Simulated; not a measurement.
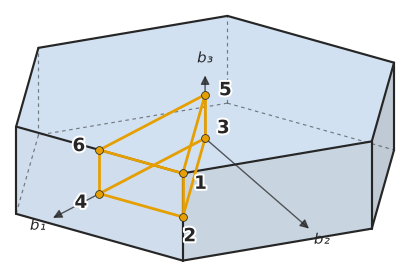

Crystal: Ni, the end point of a relaxation with DFT, BLYP, plane waves (420 eV) with PAW, scalar-relativistic; the starting structure was generated, so it need not be a known form of this composition. The first Brillouin zone of a primitive hexagonal lattice (hP; extended symbol hP2) is drawn with its special points numbered. Geometry calculated from the standardised cell; symmetry tolerance 0.002 Å.

a = 2.525 Å, b = 2.525 Å, c = 8.280 Å, α = 90.00°, β = 90.00°, γ = 120.00°.

Labels and path follow the convention of Hinuma et al. (2017), as computed by seekpath; the arrows show the directions of the reciprocal primitive vectors b₁, b₂, b₃, in which coordinates are given.

**Which special point is each number?**

```json
{"no.": "1", "label": "H", "coordinates": "(1/3, 1/3, 1/2)"}
{"no.": "2", "label": "K", "coordinates": "(1/3, 1/3, 0)"}
{"no.": "3", "label": "Γ", "coordinates": "(0, 0, 0)"}
{"no.": "4", "label": "M", "coordinates": "(1/2, 0, 0)"}
{"no.": "5", "label": "A", "coordinates": "(0, 0, 1/2)"}
{"no.": "6", "label": "L", "coordinates": "(1/2, 0, 1/2)"}
```

Run time: the BLYP relaxation behind this (4 atoms in its input) needed 28 s of wall time on 2 threads of AMD EPYC 7R43 (Zen 3). Command: `dft run input.yaml --threads 2 --pin off --max-ram 5120MiB --backend cpu --events-out ev --progress --plain --runs-dir out`. The host was shared, and the program was a development build.
